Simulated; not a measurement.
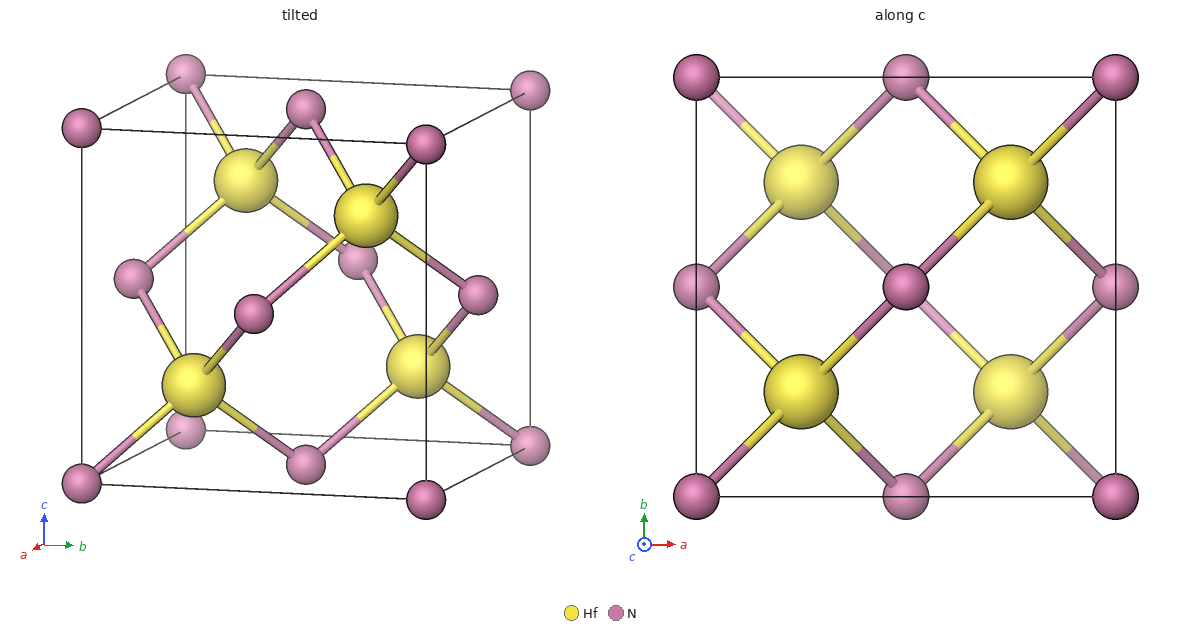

Drawn in the ball-and-stick manner and seen slightly off an axis and along the c axis. The box is the conventional unit cell; atoms on or close to its faces, edges and corners are drawn wherever they repeat. Cell: a = 4.892 Å, b = 4.892 Å, c = 4.892 Å, α = 90.00°, β = 90.00°, γ = 90.00°.

What structure is drawn here?

Its composition is HfN. Space group: F-43m (No. 216). Lattice: face-centred cubic. This arrangement goes by the name zinc blende (sphalerite type). The cell has 8 atoms, namely 4 Hf, 4 N. Hf is linked to four N in a tetrahedral arrangement at about 2.1 Å. About every N there are four Hf in a tetrahedral arrangement at about 2.1 Å. Not all metal-metal contacts are counted. The bonds build a three-dimensional framework.

Source of the structure: a structure listed in the Materials Project. The cell was then strained or its atoms displaced on purpose. The atoms were relaxed in a fixed cell with DFT r2SCAN, scalar-relativistic, plane waves, PAW.

Time and hardware: the r2SCAN relaxation behind this (2 atoms in its input) took 4.8 min of wall time on 2 threads of Intel Xeon Platinum 8259CL (Skylake/Cascade Lake), with a peak memory of 1.1 GiB. The host was shared, and the program was a development build.
